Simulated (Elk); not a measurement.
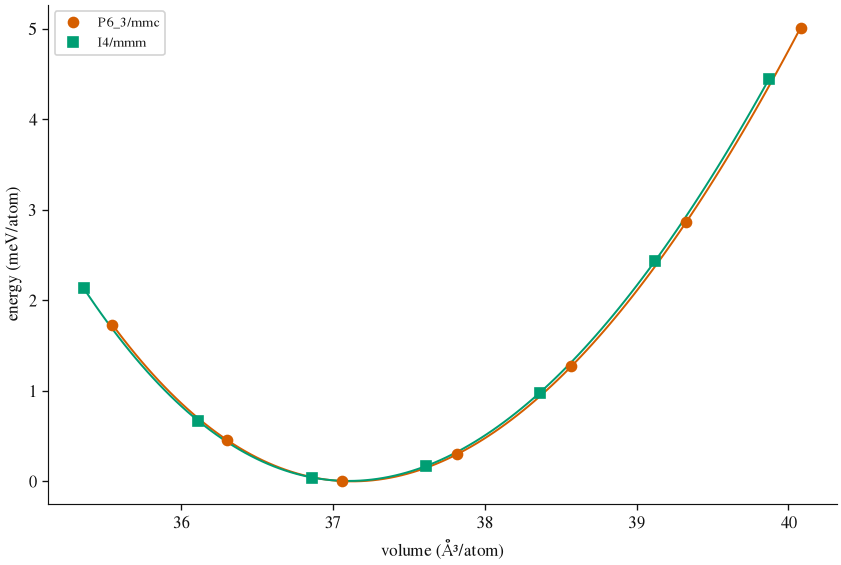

**Figure.** Energy against volume, with one curve for each structure, for Na. Each energy curve has its own zero, so the curves don't rank the structures.

Settings that differ: P6_3/mmc: k mesh 8×8×5; I4/mmm: k mesh 10×10×10.

The fitted equilibrium volumes, smallest first, are I4/mmm 37.103, P6_3/mmc 37.127 Å³/atom. The fitted bulk moduli, smallest first, are P6_3/mmc 7.7, I4/mmm 7.7 GPa.

Calculation (Elk 11.2.3 (patched build)): all-electron LAPW DFT, no spin polarisation; energies at scaled volumes of the given cell, shape and fractions fixed, counted from the fit's minimum, third-order Birch-Murnaghan fit. Level: PBE.

- occupations: Fermi–Dirac
- smearing width: 0.05 eV
- potentials: APW+lo converged

Keep in mind: the atomic fractions, and in a volume scan the shape, are frozen while scaling, which makes layered, chain and framework solids too stiff.

Input of one of the runs behind the figure:
```
tasks
  0
  33
  43
  53

xctype
  20

rgkmax
  10.0

gmaxvr
  20.0

lmaxapw
  10

lmaxo
  8

nrmtscf
  1.5

nxlo
  2

lorbcnd
  .true.

nempty
  8

epspot
  1e-06

epsengy
  1e-05

maxscl
  120

stype
  3

swidth
  0.001837466

tforce
  .true.

plot3d
  0 0 0
  1 0 0
  0 1 0
  0 0 1
  19 19 19

tshift
  .false.

sppath
  './'

avec
  -3.56835298477 3.56835298477 4.98373064006
  3.56835298477 -3.56835298477 4.98373064006
  3.56835298477 3.56835298477 -4.98373064006

atoms
  1
  'Na.in'
  1
  0.0000000000 0.0000000000 0.0000000000   0.000 0.000 0.000

ngridk
  10 10 10
```

Run as:
```bash
OMP_NUM_THREADS=4 elk
```

Of two timed runs behind this (PBE single point), the shorter needed 3.2 min of wall time and the longer 4 min, on 4 threads of AMD EPYC 9R14 (Zen 4) or Arm Neoverse V1. The hosts were shared, so the times are rough.
